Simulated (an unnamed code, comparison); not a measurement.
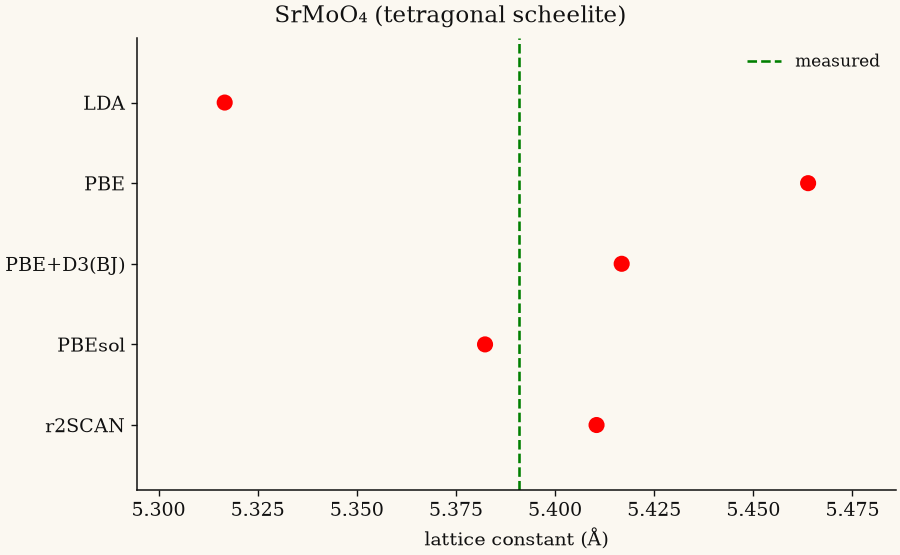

Plotted: lattice constant a (I4_1/a, standard setting) by several levels of theory beside the measured value for SrMoO₄ (tetragonal scheelite), space group I4_1/a (No. 88).

How it was computed, with the unnamed code: density functional and related methods for the ideal system with static nuclei, beside a published experiment.

| setting | value |
| --- | --- |
| measurement temperature | 300 K |

The measurement: powder XRD; solid-state synthesis in air, 850-1000 C.

Settings: LDA: 420 eV, k mesh 6×6×6, own relaxed cell; PBE: 420 eV, k mesh 6×6×6, own relaxed cell; PBE+D3(BJ): 420 eV, k mesh 6×6×6, own relaxed cell; PBEsol: 420 eV, k mesh 6×6×6, own relaxed cell; r2SCAN: 500 eV, k mesh 6×6×6, own relaxed cell.

What is the measured value?

The measured value is 5.3909 Å.

Which level comes nearest, and how far is each from the measurement?

Nearest: PBEsol. From nearest to farthest: PBEsol 5.382 (−0.2 %); r2SCAN 5.410 (+0.4 %); PBE+D3(BJ) 5.417 (+0.5 %); PBE 5.464 (+1.4 %); LDA 5.317 (−1.4 %) (values in Å).

Caveats: measured value quoted from an earlier experiment; about the measurement: cell data quoted alongside standard card JCPDS 08-0482; no refinement or uncertainty given, probably a reference-card value; about the measurement and the calculation: same cell edge of the same tetragonal scheelite phase, measured at 300 K against static nuclei; possibly a reference-card value.

Notes kept with the whole set of runs made for this paper; some concern runs or levels that aren't shown here:
- The runs used are flagged as follows: distances lie near a switch of the dispersion term's coordination counting (PBE+D3(BJ) relax on 6×6×6).
- Finished on this crystal but giving none of the quantities compared: LC-wPBE.

The computed values:

| source | lattice constant (Å) |
| --- | --- |
| LDA | 5.317 |
| PBE | 5.464 |
| PBE+D3(BJ) | 5.417 |
| PBEsol | 5.382 |
| r2SCAN | 5.410 |
| measured | 5.391 |

Wall times with 12 atoms in the input, where recorded: PBE single point, 5.3 s; PBE cell relaxation (2 runs), 30 to 38 s each; PBEsol cell relaxation, 51 s; PBE+D3(BJ) cell relaxation, 53 s; LDA cell relaxation, 55 s; r2SCAN cell relaxation, 81 s. They ran on 4 threads of Arm Neoverse V2. Launch command: `dft run input.yaml --threads 4 --pin off --max-ram 10240MiB --backend cpu --events-out ev --progress --plain --runs-dir out`. This isn't a like-for-like benchmark. The hosts were shared, and the unnamed code was a development build.
